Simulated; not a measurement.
System: SrHfO₃, space group I4/mcm (No. 140).

Structure:
```xyz
10
Lattice="-2.8572 2.8572 4.1356 2.8572 -2.8572 4.1356 2.8572 2.8572 -4.1356" Properties=species:S:1:pos:R:3 pbc="T T T"
Sr    2.8572    0.0000    2.0678
Sr    0.0000    2.8572    2.0678
Hf    0.0000    0.0000    4.1356
Hf    0.0000    0.0000    0.0000
O     1.1005    3.9577    0.0000
O     1.7567    1.1005    0.0000
O     1.1005    1.7567    4.1356
O     1.7567   -1.1005    4.1356
O     0.0000    0.0000    6.2034
O     0.0000    0.0000    2.0678
```

Method: perturbation theory at the zone centre of a relaxed insulator, optical modes (intensities summed over a level), dielectric tensors and Born charges, a negative frequency is imaginary, spin-unpolarised plane waves. Level: PBEsol.

```json
{"setting": "periodic directions", "value": "3"}
{"setting": "potentials", "value": "PAW"}
{"setting": "wave cutoff", "value": "420 eV"}
{"setting": "k mesh", "value": "6×6×6"}
```

Predict the infrared spectrum of the zone-centre phonons.

Two modes are imaginary, the softest at 79.3i cm⁻¹, so the structure is dynamically unstable. The strongest infrared line is at 528.0 cm⁻¹, followed by 215.5 (82 % of it), 176.4 (63 % of it) and 559.2 (54 % of it).

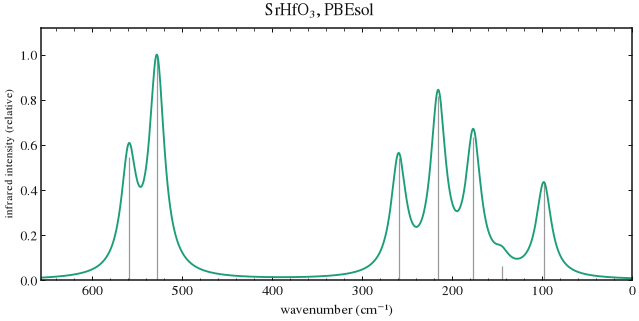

Lines are broadened by Lorentzians of 20 cm⁻¹ full width; the spectrum is scaled to its strongest line. These are zero-field (TO) frequencies; inactive modes don't show. Modes with imaginary frequency are left out of the spectrum.

Cost: the PBEsol phonon run behind this needed 15 min on 4 threads of Intel Xeon at 2.5 GHz (Skylake/Cascade Lake), with a peak memory of 3.8 GiB. Command: `dft run input.yaml --threads 4 --pin off --max-ram 6451MiB --backend cpu --events-out ev --progress --plain --runs-dir out`. The host was shared, and the program was a development build.
